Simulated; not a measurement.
```yaml
crystal:
  lattice:
    - [4.74679, 0.00000, 0.00000]
    - [-2.37340, 4.11084, 0.00000]
    - [0.00000, 0.00000, 7.87866]
  atoms:
    - { symbol: Sr, position: [0.00000, 0.00000, 0.00000] }
    - { symbol: Mg, position: [0.33333, 0.66667, 0.62752] }
    - { symbol: Mg, position: [0.66667, 0.33333, 0.37248] }
    - { symbol: Sb, position: [0.33333, 0.66667, 0.25626] }
    - { symbol: Sb, position: [0.66667, 0.33333, 0.74374] }
```

Space group P-3m1.

All numbers below come from DFT PBE, scalar-relativistic, plane waves, PAW.

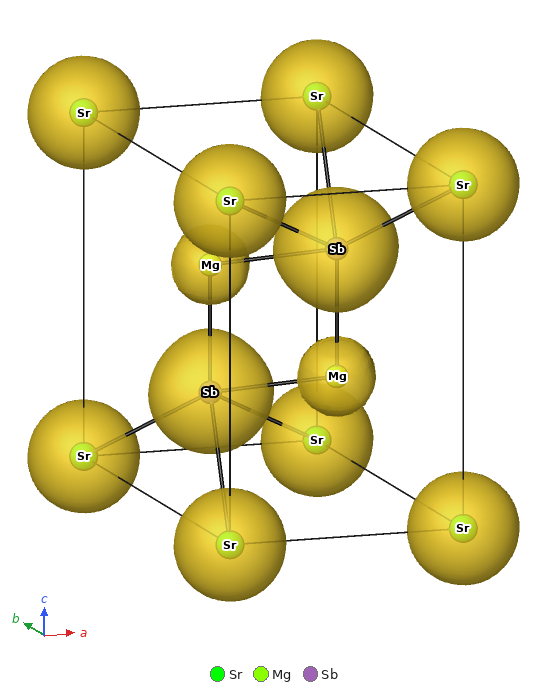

SrMg2Sb2. Isosurface of the valence electron density at 0.3 e/Å³ (yellow), seen at an oblique angle. Sticks mark near contacts.

In a PAW calculation such maps are meaningful between the atoms, not at the nuclei.

### What does this surface tell about the bonding?

At this value the density breaks into separate islands; it holds about 80 % of the electrons treated as valence (semicore included). It bridges none of the near contacts. It is pinched off along the shortest Mg–Sb (2.89 Å) and Sr–Sb (3.40 Å) contacts. On the grid the lowest density along these lines, outside the cores, is 0.17 e/Å³ (Mg–Sb, 2.89 Å) and 0.11 e/Å³ (Sr–Sb, 3.40 Å).

Timing: a run of the PBE cell relaxation behind this (5 atoms in its input) took 36 s (wall time) on one thread of Intel Xeon Platinum 8175M (Skylake/Cascade Lake), with a peak memory of 0.52 GiB. Launch command: `dft run input.yaml --threads 1 --pin off --max-ram 3072MiB --backend cpu --events-out ev --progress --plain --runs-dir out`. The host was shared with other jobs. The program was a development build.
